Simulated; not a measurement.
Start from this file.

```yaml
crystal:
  lattice:
    - [3.85972, 0.00000, 0.00000]
    - [0.00000, 3.85972, 0.00000]
    - [0.00000, 0.00000, 3.85972]
  atoms:
    - { symbol: V, position: [0.00000, 0.50000, 0.50000] }
    - { symbol: V, position: [0.50000, 0.00000, 0.50000] }
    - { symbol: V, position: [0.50000, 0.50000, 0.00000] }
    - { symbol: Pt, position: [0.00000, 0.00000, 0.00000] }
```

Q: What would you see if this were drawn?

A: The solid is V$_{3}$Pt. The structure has Pm-3m (No. 221) symmetry and a primitive cubic lattice. It belongs to the family called Cu₃Au (L1₂) type. Counting shared atoms by their share gives 3 V, 1 Pt, or 4 atoms. The coordination shell of V holds eight V and four Pt in a cuboctahedral arrangement (2.73 Å to V, 2.73 Å to Pt). About every Pt there are twelve V in a cuboctahedral arrangement at 2.73 Å. The bonds build a three-dimensional framework.

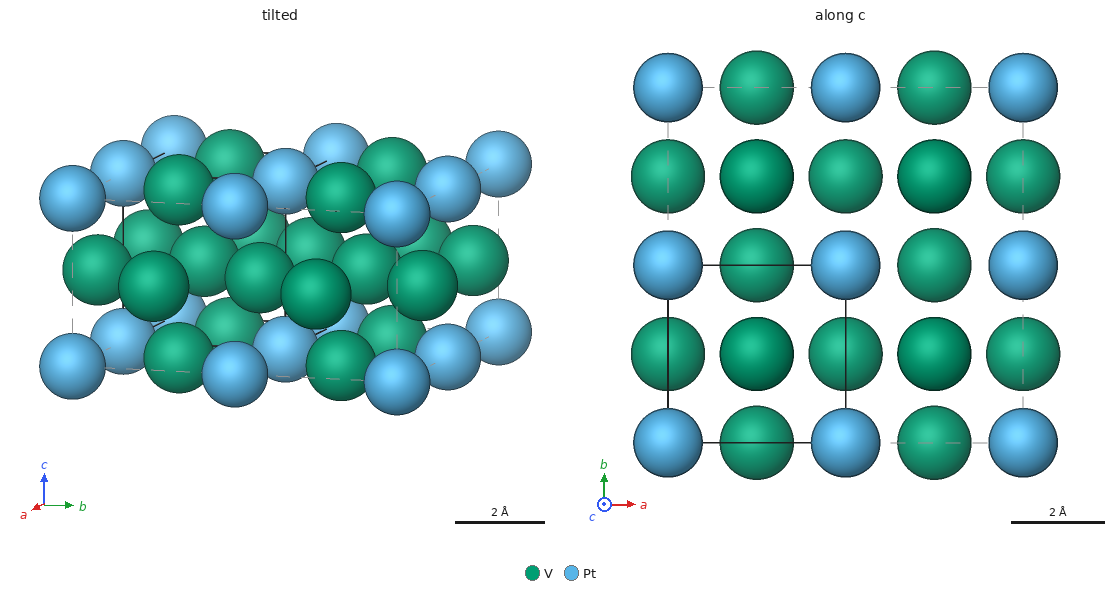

View slightly off an axis and along the c axis, drawn as a spheres-only model. The picture spans 2×2×1 cells, one conventional unit cell being drawn with solid lines. Colours: vanadium teal, platinum blue.

The initial geometry was a structure based on an entry of the Crystallography Open Database. The cell was then strained or its atoms displaced on purpose. The program was used for an electronic-structure calculation on it.

At this level of theory the run's own cell isn't at rest (stretched, at -5 GPa), so its distances can differ from those at equilibrium, the more so the softer the solid.

Cost: the r2SCAN single point behind this (4 atoms in its input) needed 2.2 min of wall time on one thread of Arm Neoverse V1, with a peak memory of 0.71 GiB. Command: `dft run input.yaml --threads 1 --pin off --max-ram 2560MiB --backend cpu --events-out ev --progress --plain --runs-dir out`. The host was shared, so the time is rough. The program was a development build.
